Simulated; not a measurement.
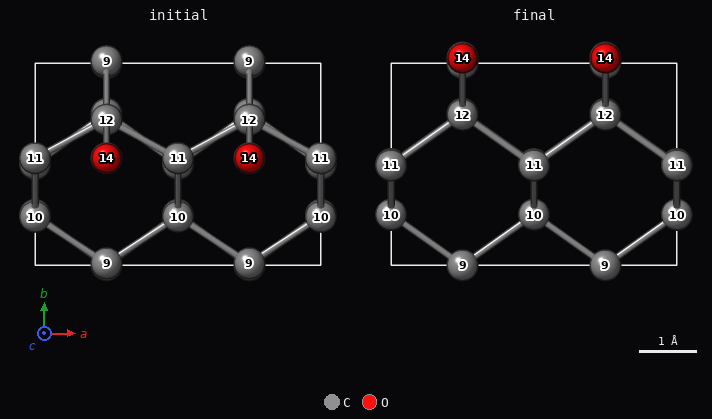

The structure of a slab of composition C₁₃O (cut from the Fd-3m phase) before (left) and after (right) a constrained relaxation, at one scale.

A ball-and-stick model of the 2 × 1 repeat of the cell, outlined in the plane, without the vacuum, seen along the c axis.

Case: CO put at a bridge C-C site. The slab is the (1 1 0) face of C with CO on it. 6 atoms are held fixed.

Theory: DFT PBEsol, scalar-relativistic, plane waves, PAW. (plane-wave cutoff 420 eV; k-point mesh 11 × 8 × 1; occupations gaussian; smearing width 0.05 eV; no spin polarisation; dipole correction; atoms relaxed in a fixed cell; force threshold 0.03 eV/Å; at most 70 steps)

### What changed between the two?

Over 15 geometry steps the energy falls by 2.510 eV per cell of the calculation. Largest force component left free by the constraints: 6 eV/Å at the start, 0.0032 eV/Å at the end. The largest moves, 1.77 Å, are those of C and O atoms. By element the largest moves are C 1.77 Å, O 1.76 Å. The cell doesn't change. Some distances before and after: C–C 1.896 → 2.548 Å, C–C 1.428 → 1.539 Å, C–C 1.473 → 1.569 Å, C–C 1.574 → 1.519 Å. Among the angles between lasting bonds that change: C–C–C 161.2° → 103.2°, C–C–C 78.2° → 112.9°, C–C–O 154.5° → 138.0°. The run may lie on a higher electronic state than the lowest, so the end point isn't shown to be the ground-state structure.

Limits of the set-up: the periodic images lie only 2.5 Å apart, so the values are limited by the cell's size.

Cost: the PBEsol relaxation behind this (14 atoms in its input) took 20 min (wall time) on one thread of Intel Xeon at 2.5 GHz (Skylake/Cascade Lake), with a peak memory of 0.57 GiB. Command: `dft run input.yaml --threads 1 --pin off --max-ram 2560MiB --backend cpu --events-out ev --progress --plain --runs-dir out`. The host was shared, so the time is rough. The program was a development build.
